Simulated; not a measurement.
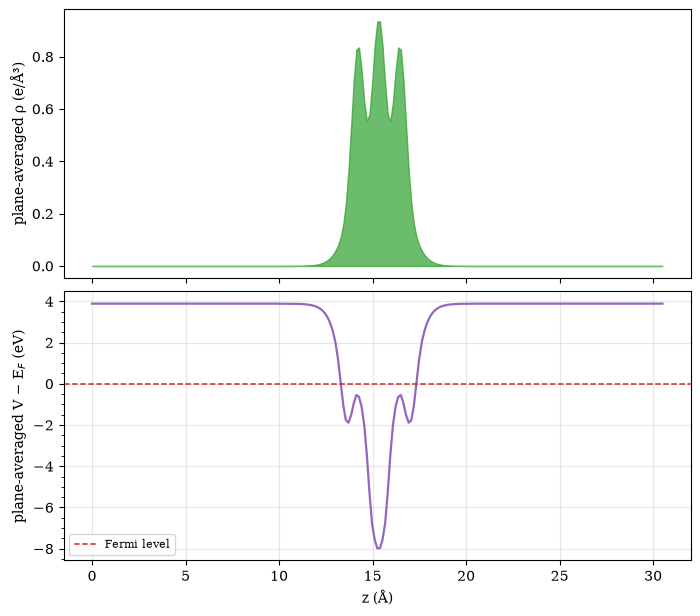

The picture shows: SnO (slab). Plane average of the electrostatic potential energy of an electron and of the valence pseudo-density across the slab.

Changed on purpose from its base cell (biaxial strain +0.040, atoms relaxed).

All numbers below come from an electronic-structure code, DFT PBE+D3(BJ), scalar-relativistic, plane waves, PAW.

The density is the valence pseudo-density of a PAW calculation; it isn't the true density close to the nuclei.

> How far above the Fermi level of the calculation is the vacuum level?

3.9 eV. The slab has a gap, so where the Fermi level lies in it, or at its edge, is a convention, and this isn't a work function in the metallic sense.

> What are the slab's thickness and the vacuum gap?

The outermost nuclei are 2.3 Å apart, in 3 atomic planes; the rest of the cell's height, 28.4 Å, is vacuum.

The PBE+D3(BJ) relaxation behind this (4 atoms in its input) needed 46 s (wall time) on 2 threads of Arm Neoverse N1, with a peak memory of 0.66 GiB. The host was shared with other jobs. The program was a development build.
